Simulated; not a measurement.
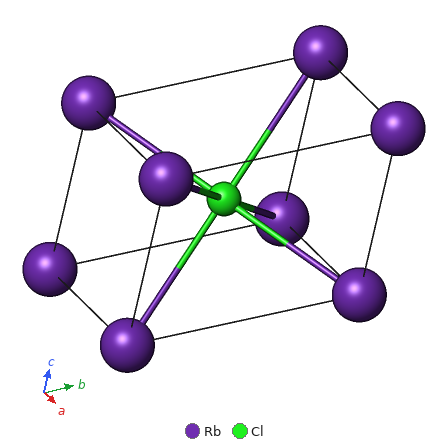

System: substitution (removed Rb, added Fe) in RbCl. The picture shows the cell.

The given structure:
```
CELL_PARAMETERS angstrom
0.00000 3.27010 3.27010
3.27010 0.00000 3.27010
3.27010 3.27010 0.00000
ATOMIC_POSITIONS crystal
Rb 0.00000 0.00000 0.00000
Cl 0.50000 0.50000 0.50000
```

Computed with an electronic-structure code: charge states of a point defect in a periodic supercell, each relaxed, energies over the elements' standard states with the Fermi level at the host's valence band top, point-charge and potential alignment terms added, no band filling term, levels over that top; plane waves with PAW datasets; energies extrapolated to zero smearing. Level: PBEsol, allowed.

- host atoms in supercell: 32
- wave cutoff: 420 eV
- k mesh: 2×2×2
- occupations: Gaussian
- smearing width: 0.01 eV
- k shift: (0.5, 0.5, 0.5) (mesh steps)
- start displacement: 0 Å
- defect kind: substitution
- removed element: Rb
- added element: Fe
- defect place: (0, 0, 0) (fraction of the host cell vector)
- host gap: 4.901 eV
- static dielectric xx yy zz: (5.37, 5.37, 5.37)

Predict the formation energy of each charge state against the Fermi level.

The stable charge changes at 4.14 eV (+1/0) above the valence band top. Of the charges run, the lowest is +1 at the valence band top, +1 at mid-gap and 0 at the conduction band bottom, 4.90 eV higher. With the Fermi level at mid-gap the formation energy is 4.5 eV against the elements' standard states.

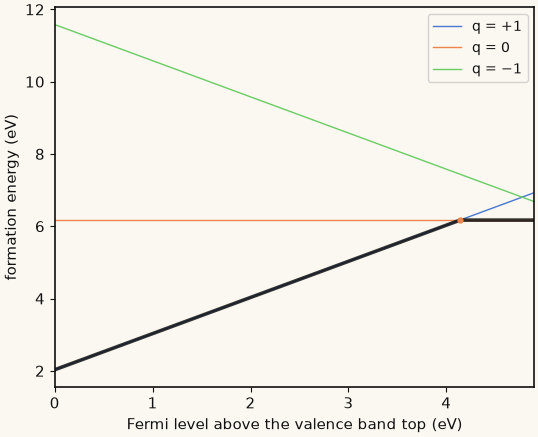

The thick line follows the lowest charge state; the axis spans the host's computed gap.

Caveats: another magnetic order may lie lower; charged cell in a neutralising background; coarse k mesh; fractional moment from partly filled bands; narrow smearing for a metal; potential alignment in doubt; small supercell; symmetry that the supercell leaves at the site kept.

Wall time of the runs with 32 atoms in the input: PBEsol single point, 7.5 s on 4 threads of Intel Xeon 6975P-C (Granite Rapids); PBEsol relaxation (3 runs), 44 s to 2.8 min each on 4 threads (processor not recorded). Launch command: `dft run input.yaml --threads 4 --pin off --max-ram 6144MiB --backend cpu --events-out ev --progress --plain --runs-dir out`. Each time covers all that its run computed. Some machines were shared, so the times are rough. The program was a development build.
